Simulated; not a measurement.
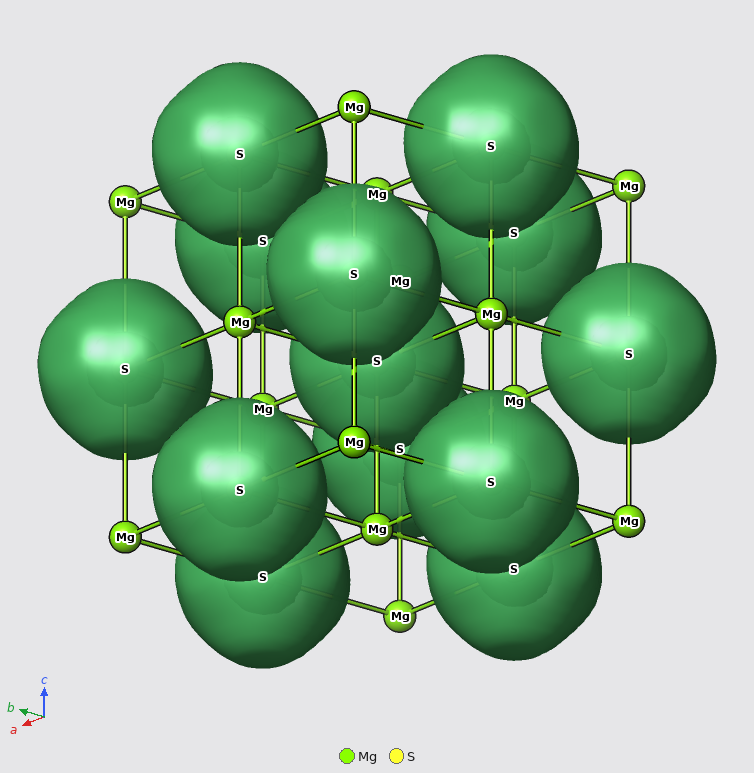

MgS. Isosurface of the electron localisation function at 0.7 (green), seen at an oblique angle. Core shells and regions of very low density are left out. Sticks mark near contacts.

Space group Fm-3m; changed on purpose from its base cell (strain -0.015 along x and y, -0.015 along z, atoms carried along); computed pressure about 5 GPa in this cell.

These are results of DFT PBE, scalar-relativistic, plane waves, PAW, not measurements.

Q: What do the ELF domains correspond to?

A: The ELF exceeds this value in four regions wrapped around S (the valence shell of each), counted in one cell of 8 atoms. Any copies at cell faces, edges or corners count once.

Values along the shortest contacts:
Mg–S (2.56 Å): the ELF peaks at about 0.90 in the valence shell of S, 0.9 Å from its nucleus, and falls to about 0.05 next to Mg (a closed-shell, largely ionic contact).

Q: Metal or insulator at this level of theory?

A: It is gapped, with a Kohn–Sham gap of 2.9 eV on the k-point mesh (the band edges may lie off the mesh, which would make the gap smaller).

The PBE single point behind this (2 atoms in its input) took 0.97 s of wall time on one thread of Arm Neoverse V2, with a peak memory of 0.26 GiB. Command: `dft run input.yaml --threads 1 --pin off --max-ram 2560MiB --backend cpu --events-out ev --progress --plain --runs-dir out`. The host was shared, so the time is rough. The program was a development build.
